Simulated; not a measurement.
The structure in question:

```cif
data_structure
_symmetry_space_group_name_H-M 'P 1'
_symmetry_Int_Tables_number 1
_cell_length_a 3.9724
_cell_length_b 5.7811
_cell_length_c 5.8318
_cell_angle_alpha 90.000
_cell_angle_beta 90.000
_cell_angle_gamma 90.000
_cell_volume 133.93
loop_
_atom_site_label
_atom_site_type_symbol
_atom_site_fract_x
_atom_site_fract_y
_atom_site_fract_z
_atom_site_occupancy
Ba1 Ba 0.00000 0.50000 0.51160 1
Ti1 Ti 0.50000 0.50000 0.02781 1
O1 O 0.00000 0.50000 0.98729 1
O2 O 0.50000 0.25840 0.23477 1
O3 O 0.50000 0.74160 0.23477 1
Ba2 Ba 0.00000 0.00000 0.01160 1
Ti2 Ti 0.50000 0.00000 0.52781 1
O4 O 0.00000 0.00000 0.48729 1
O5 O 0.50000 0.75840 0.73477 1
O6 O 0.50000 0.24160 0.73477 1
```

Q: Describe what this structure looks like.

A: Formula: BaTiO₃. The structure has Amm2 (No. 38) symmetry and a base-centred orthorhombic lattice. The cell comprises 2 formula units: 2 Ba, 2 Ti, 6 O. Coordination numbers (contacts within bonding distance): Ba 12, Ti 6 and O 6.

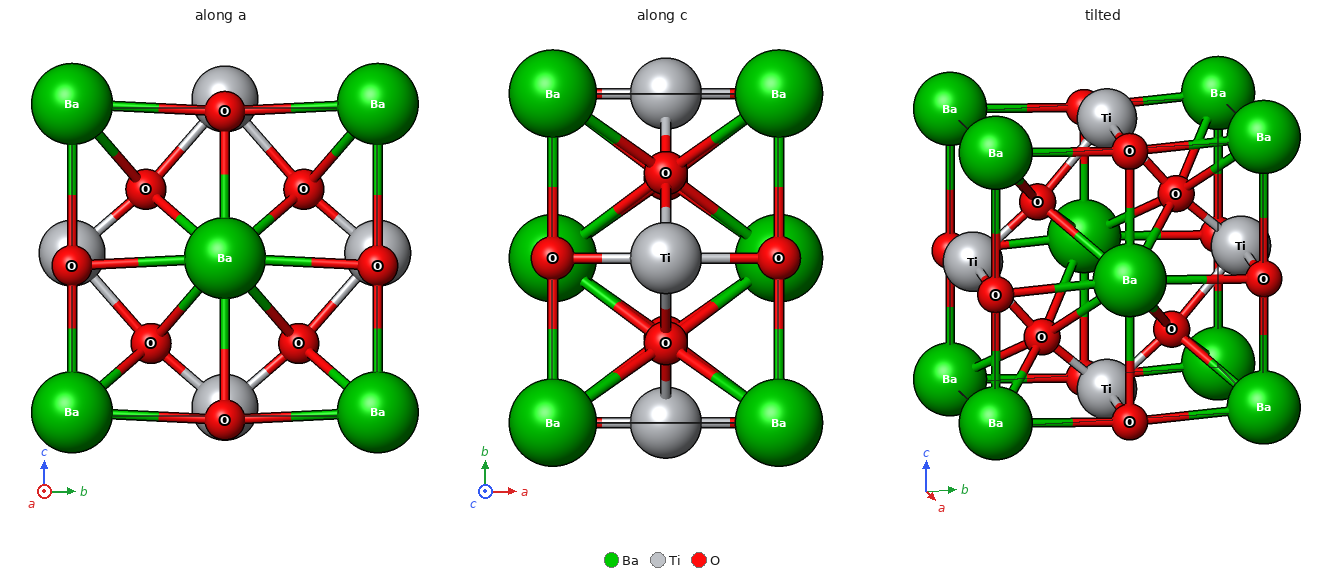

Crystal structure, ball-and-stick style, seen along the a axis, along the c axis and slightly off an axis. The parallelepiped is the conventional unit cell.

The model was built from a structure based on an entry of the Crystallography Open Database. The final geometry of a relaxation with DFT PBE, scalar-relativistic, plane waves, PAW is shown.

Timing: a run of the PBE cell relaxation behind this (5 atoms in its input) took 48 s (wall time) on 2 threads of AMD EPYC 9R45 (Zen 5), with a peak memory of 0.58 GiB. The command was `dft run input.yaml --threads 2 --pin off --max-ram 5120MiB --backend cpu --events-out ev --progress --plain --runs-dir out`. The host was shared with other jobs. The program was a development build.
